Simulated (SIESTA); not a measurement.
## A series of single points on CuI

System: CuI (P4/nmm, 4 atoms in the cell).
Method: Kohn-Sham DFT of a periodic cell, PBEsol, PseudoDojo 0.4 standard, converted to PSML, no spin polarisation (SIESTA 5.4.2).

The 7 runs differ only in the geometry, by an even scaling of the cell at fixed fractional positions. The structure derives from a Materials Project entry.

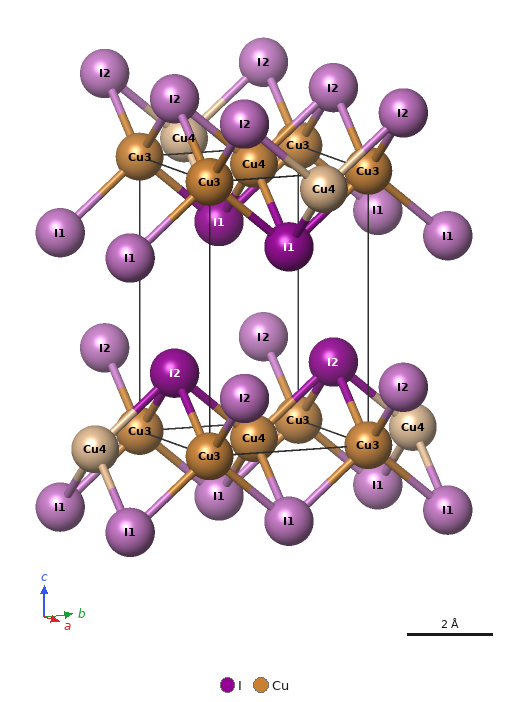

Figure 1. The structure of run 4 (ball-and-stick view of the cell of the calculation, seen slightly off an axis; neighbours outside the cell are drawn fainter; atoms are numbered from 1 in the order of the input). An atom can appear more than once, as a periodic image.

**Input of run 4**
```
SystemName                      CuI
SystemLabel                     CuI
NumberOfSpecies                 2
NumberOfAtoms                   4
%block ChemicalSpeciesLabel
  1  53 I
  2  29 Cu
%endblock ChemicalSpeciesLabel

LatticeConstant                 1.0 Ang
%block LatticeVectors
     4.0901961900     0.0000000000     0.0000000000
     0.0000000000     4.0901961900     0.0000000000
     0.0000000000     0.0000000000     6.5514580400
%endblock LatticeVectors
AtomicCoordinatesFormat         Fractional
%block AtomicCoordinatesAndAtomicSpecies
     0.0000000000     0.5000000000     0.7430343600  1  I
     0.5000000000     0.0000000000     0.2569656400  1  I
     0.0000000000     0.0000000000     0.0000000000  2  Cu
     0.5000000000     0.5000000000     0.0000000000  2  Cu
%endblock AtomicCoordinatesAndAtomicSpecies

%block kgrid.MonkhorstPack
    7   0   0  0.0
    0   7   0  0.0
    0   0   4  0.0
%endblock kgrid.MonkhorstPack
XC.Functional                   GGA
XC.Authors                      PBEsol
PAO.BasisSize                   DZP
PAO.EnergyShift                 0.003 Ry
Mesh.Cutoff                     800 Ry
OccupationFunction              FD
ElectronicTemperature           0.05 eV
MaxSCFIterations                120
SCF.MustConverge                false
SCF.Mixer.Method                Pulay
SCF.Mixer.Weight                0.25
SCF.Mixer.History               8
SCF.DM.Tolerance                5.0e-05
SCF.H.Tolerance                 1.0e-03 eV
WriteForces                     true
Charge.Mulliken                 end
Charge.Hirshfeld                end
Charge.Voronoi                  end
SaveRho                         true
SaveElectrostaticPotential      true
%block PAO.Basis
  Cu 5
  n=3 0 2
    2.374 0.000
  n=4 0 2
    7.224 0.000
  n=3 1 2
    2.662 0.000
  n=4 1 1
    7.224
  n=3 2 2
    4.908 0.000
%endblock PAO.Basis
```

Command:
```bash
siesta CuI.fdf > CuI.out 2>&1
```

Run 5 has the same physical settings and fractional positions; its lattice vectors (Å) are:
```
   4.117284    0.000000    0.000000
   0.000000    4.117284    0.000000
   0.000000    0.000000    6.594846
```

**Results, with one run withheld**

| run | volume per atom (Å³) | free energy per atom, from the lowest run given (meV) | pressure (GPa) | gap on the mesh (eV) |
| --- | --- | --- | --- | --- |
| 1 | 25.757 | 11.80 | 2.93 | 2.18 |
| 2 | 26.305 | 3.93 | 1.70 | 2.12 |
| 3 | 26.853 | 0.13 | 0.56 | 2.06 |
| 4 | 27.401 | 0.00 | −0.44 | 2.00 |
| 5 | 27.949 | ? | ? | ? |
| 6 | 28.497 | 8.97 | −2.08 | 1.91 |
| 7 | 29.045 | 17.35 | −2.81 | 1.86 |

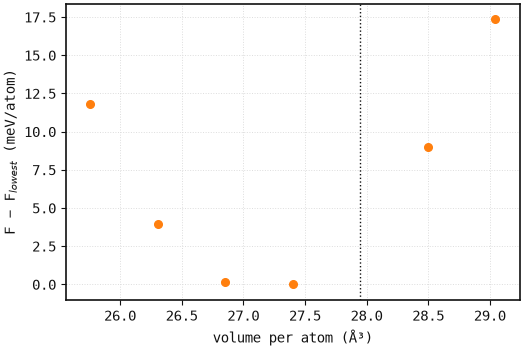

Figure 2. Free energy per atom of the runs given; the dotted line marks run 5.

What should run 5 give?

A cubic polynomial in V^(−2/3) (the Birch–Murnaghan form), fitted to the 6 runs given, misses them by at most 0.01 meV per atom. With x = V^(−2/3) − 0.11038 Å⁻², it reads F = −0.27346 − 503.6 x + 7.6027e+05 x² + 4.0964e+06 x³ (meV per atom). At run 5 it gives 3.07 meV per atom, and the run itself gives 3.09. The slope of the fit gives a pressure −dF/dV of −1.33 GPa there, and the run prints −1.33 GPa. The fit has its minimum at 27.147 Å³ per atom, where V d²F/dV² gives 49.1 GPa. Cell shape and fractional positions are held, so this is the stiffness under even scaling; the relaxed bulk modulus wasn't computed and can be far lower in a crystal of layers, chains or molecules like this one. The gap on the mesh goes, without turning, from 2.18 eV in run 1 to 1.86 eV in run 7; run 5 has 1.95 eV. These are gaps of this functional on this mesh, which can miss the band edges; they aren't the measured gap.

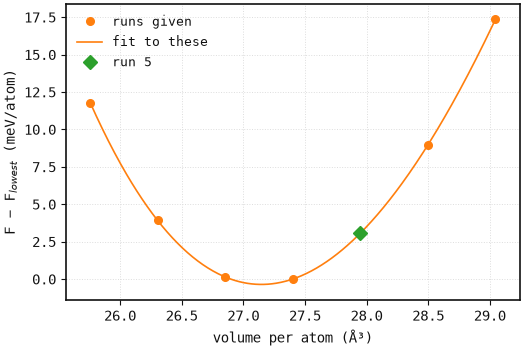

Figure 3. The fit and the withheld run.

**Some lines of the output (run 5)**
```
[...]
outcell: Cell volume (Ang**3)        :    111.7960
stepf: Fermi-Dirac step function
siesta: Etot    =    -10961.287242
siesta: FreeEng =    -10961.311618
        iscf     Eharris(eV)        E_KS(eV)     FreeEng(eV)     dDmax    Ef(eV) dHmax(eV)
siesta: E_KS(eV) =           -11014.5128
siesta: E_KS - E_eggbox =    -11014.5128
siesta: Etot    =    -11014.512837
siesta: FreeEng =    -11014.512837
siesta:         Fermi =      -3.057356
siesta: Cell volume =        111.796039 Ang**3
    Orbital volume contribution        =           3.032856 eV
```

Notes: Points of doubt noted for this run: mulliken charges of long orbitals. With a small basis of atomic orbitals these values can differ much from converged plane-wave results.

Time and hardware: 7 timed runs behind this (PBEsol single point; inputs of 4 atoms) took 45 to 53 s of wall time each (median 47 s), on one thread of Intel Xeon Platinum 8488C (Sapphire Rapids). The hosts were shared, so the times are rough.
